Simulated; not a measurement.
Take the following structure.

```
Hg Pd
1.0
     3.02995    0.00000    0.00000
     0.00000    3.02995    0.00000
     0.00000    0.00000    3.69200
Hg Pd
1 1
Cartesian
  1.5150 1.5150 3.6838
  0.0067 0.0067 1.8460
```

Work out the structure from the coordinates.

Answer. It has the composition HgPd. Strictly the space group is Cm (No. 8, within 0.01 Å). It is a distorted form of a primitive tetragonal structure, space group P4/mmm (No. 123) within 0.25 Å: CuAu (L1₀) type. It has 2 atoms to the cell (1 Hg, 1 Pd). Hg sits among eight Pd and four Hg in a distorted cuboctahedral arrangement (2.82 to 2.84 Å to Pd, 3.03 Å to Hg). About every Pd there are eight Hg and four Pd in a distorted cuboctahedral arrangement (2.82 to 2.84 Å to Hg, 3.03 Å to Pd). The bonds build a three-dimensional framework.

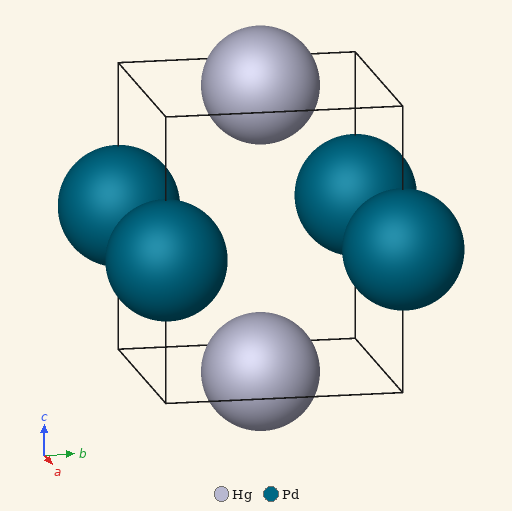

We look at a spheres-only model of the crystal slightly off an axis. The unit cell is drawn as a box. Colours: mercury light grey, palladium blue.

Starting structure: a structure as deposited in the Crystallography Open Database. The cell was then strained or its atoms displaced on purpose. It was the input of a calculation with the program.

Timing: the PBEsol single point behind this (2 atoms in its input) needed 86 s on one thread of Arm Neoverse V1, with a peak memory of 0.88 GiB. Command: `dft run input.yaml --threads 1 --pin off --max-ram 2560MiB --backend cpu --events-out ev --progress --plain --runs-dir out`. The host was shared with other jobs. The program was a development build.
